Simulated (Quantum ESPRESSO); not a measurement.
# A series of single points on Rh

System: Rh (1 atom in the cell).
Method: Kohn-Sham DFT of a periodic cell, RPBE, spin-orbit coupling, PseudoDojo 0.4 FR PBE stringent (Quantum ESPRESSO 7.5).

The 7 runs differ only in the geometry, by an even scaling of the cell at fixed fractional positions. The structure derives from an entry of the Crystallography Open Database.

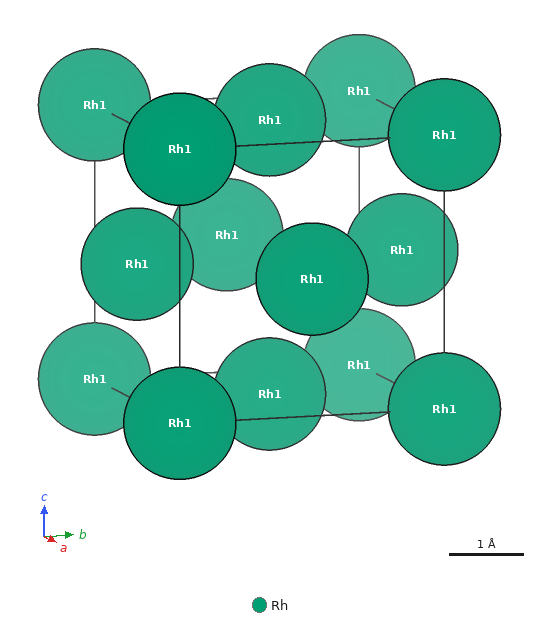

Figure 1. The structure of run 4 (spheres-only view of the cell 4 times as large as that of the calculation, set on its symmetry axes, seen slightly off an axis; atoms are numbered from 1 in the order of the input).

### Input of run 4
```
&CONTROL
  calculation = 'scf'
  prefix = 'pwscf'
  outdir = './tmp'
  pseudo_dir = './pseudo'
  tprnfor = .true.
  tstress = .true.
  disk_io = 'nowf'
/
&SYSTEM
  ibrav = 0
  nat = 1
  ntyp = 1
  ecutwfc = 88
  nbnd = 36
  input_dft = 'rpbe'
  occupations = 'smearing'
  smearing = 'fd'
  degauss = 0.00183747
  noncolin = .true.
  lspinorb = .true.
  starting_magnetization(1) = 0.0353
  angle1(1) = 54.74
  angle2(1) = 45
/
&ELECTRONS
  conv_thr = 2d-10
  electron_maxstep = 120
  mixing_beta = 0.3
  mixing_ndim = 2
/
ATOMIC_SPECIES
Rh   102.9055 Rh.upf
CELL_PARAMETERS angstrom
   0.0000000000    1.8978500000    1.8978500000
   1.8978500000    0.0000000000    1.8978500000
   1.8978500000    1.8978500000    0.0000000000
ATOMIC_POSITIONS crystal
Rh     0.0000000000    0.0000000000    0.0000000000
K_POINTS automatic
5 5 5 0 0 0
```

Command:
```bash
OMP_NUM_THREADS=1 pw.x -in pw.in > pw.out
```

Lattice vectors (Å) and fractional positions of run 4:
```
   0.000000    1.897850    1.897850
   1.897850    0.000000    1.897850
   1.897850    1.897850    0.000000
Rh  0.000000  0.000000  0.000000
```

Run 2 differs from it as follows:
```diff
-   0.0000000000    1.8978500000    1.8978500000
-   1.8978500000    0.0000000000    1.8978500000
-   1.8978500000    1.8978500000    0.0000000000
+   0.0000000000    1.8722002341    1.8722002341
+   1.8722002341    0.0000000000    1.8722002341
+   1.8722002341    1.8722002341    0.0000000000
```

### Results, with one run withheld

```tsv
run	volume per atom (Å³)	free energy per atom, from the lowest run given (meV)	pressure (GPa)
1	12.851	181.50	38.86
2	13.125	?	?
3	13.398	76.26	23.10
4	13.671	42.36	16.49
5	13.945	19.12	10.60
6	14.218	5.32	5.37
7	14.492	0.00	0.71
```

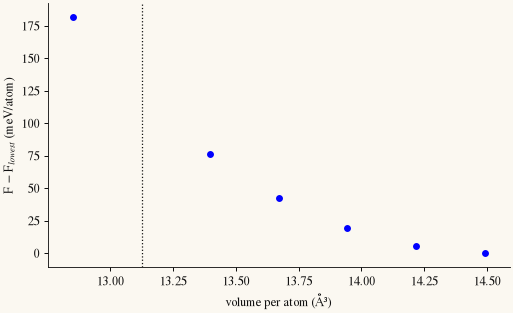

Figure 2. Free energy per atom of the runs given; the dotted line marks run 2.

What should run 2 give?

A cubic polynomial in V^(−2/3) (the Birch–Murnaghan form), fitted to the 6 runs given, misses them by at most 0.03 meV per atom. With x = V^(−2/3) − 0.17428 Å⁻², it reads F = 35.142 + 11062 x + 8.8587e+05 x² + 2.9125e+06 x³ (meV per atom). At run 2 it gives 122.04 meV per atom, and the run itself gives 122.17. The slope of the fit gives a pressure −dF/dV of 30.66 GPa there, and the run prints 30.52 GPa. The two needn't agree exactly: the fit is approximate, and the printed stress is taken on a finite basis. The fit has no minimum inside this range.

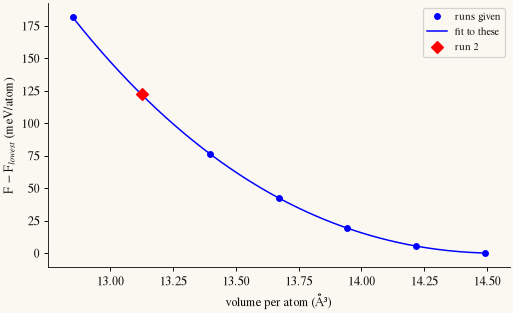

Figure 3. The fit and the withheld run.

### Some lines of the output (run 2)
```
[...]
     total energy              =    -234.59088360 Ry
     total energy              =    -234.59097240 Ry
     total energy              =    -234.59098658 Ry
     total energy              =    -234.59099438 Ry
     total energy              =    -234.59099874 Ry
     total energy              =    -234.59099895 Ry
     total energy              =    -234.59099897 Ry
     total energy              =    -234.59099894 Ry
     total energy              =    -234.59099893 Ry
     the Fermi energy is    24.3478 ev
!    total energy              =    -234.59099898 Ry
     The total energy is F=E-TS. E is the sum of the following terms:
     Computing stress (Cartesian axis) and pressure
          total   stress  (Ry/bohr**3)                   (kbar)     P=      305.22
```

Notes: Settings chosen away from the usual ones: width set to 0.025 (from 0.05); mixing_ndim set to 2. Further notes kept with the run: potentials made for another functional. Points of doubt noted for this run: coarse mesh; potentials made for another functional. The k-point mesh is coarse for a cell of this size, so the results may not be converged.

Run times: 7 timed runs behind this (RPBE single point with spin-orbit coupling) took 29 to 36 s of wall time each (median 34 s), on one thread of AMD EPYC 7B13 (Zen 3). The hosts were shared with other jobs, which can slow a run.
